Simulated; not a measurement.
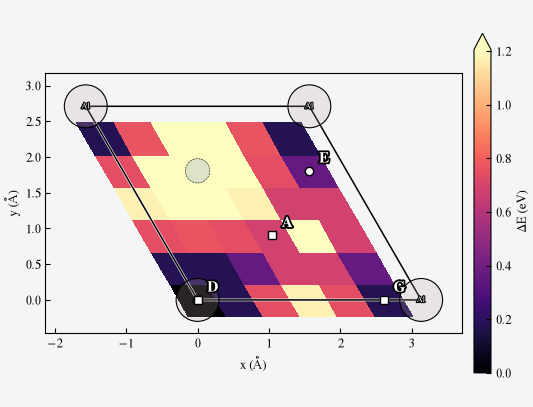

F on an AlN(001) slab cut from the P6_3mc phase, its upper half relaxed before the scan (32 atoms of substrate and one adsorbate in a 2 × 2 cell). F is moved over the surface cell; relaxed at each place: the height of the adsorbate's atoms; substrate rigid; the origin of the map has the adsorbate above Al29. Places are given modulo a cell vector. The map is drawn in real space over the plane of the surface. The grid has 6 × 6 points; 10 points were computed and 26 follow by symmetry. Places are given in fractions of the 1 × 1 surface cell. All energies are given in eV relative to the lowest grid point. Energies and slopes of some neighbouring points disagree (a jump in structure or state, or too coarse a mesh). At some places the adsorbate sinks to or below the level of the top layer. The magnetic moment jumps between some neighbouring points. Level of theory: DFT PBE, scalar-relativistic, plane waves, PAW. Settings: cutoff 420 eV, k-mesh 6×6×1, gaussian smearing 0.05 eV, spin-polarised.

Drawn: one coloured cell a grid point, labelled circles for the atoms of the top layer and small ones for the second layer, the outline of one cell of the plane, one colour for all values above the top of the scale, lettered points.

Q: Is E the lowest point of the computed grid?

A: No. E lies 0.36 eV above the lowest grid point, which is at the top site over a surface Al atom, (0/6, 0/6) of the cell vectors.

Q: Rank the lettered points by energy, lowest first.

A: D (0.00 eV), G (0.18 eV), E (0.36 eV), A (0.69 eV).

PAW datasets: the set soft_1.

Cost: a run of the calculation behind this (33 atoms in its input) took 94 min of wall time on 4 threads of Arm Neoverse V2. Launch command: `dft run input.yaml --threads 4 --pin off --max-ram 12288MiB --backend cpu --events-out ev --progress --plain --runs-dir out`. The host was shared with other jobs. The program was a development build.
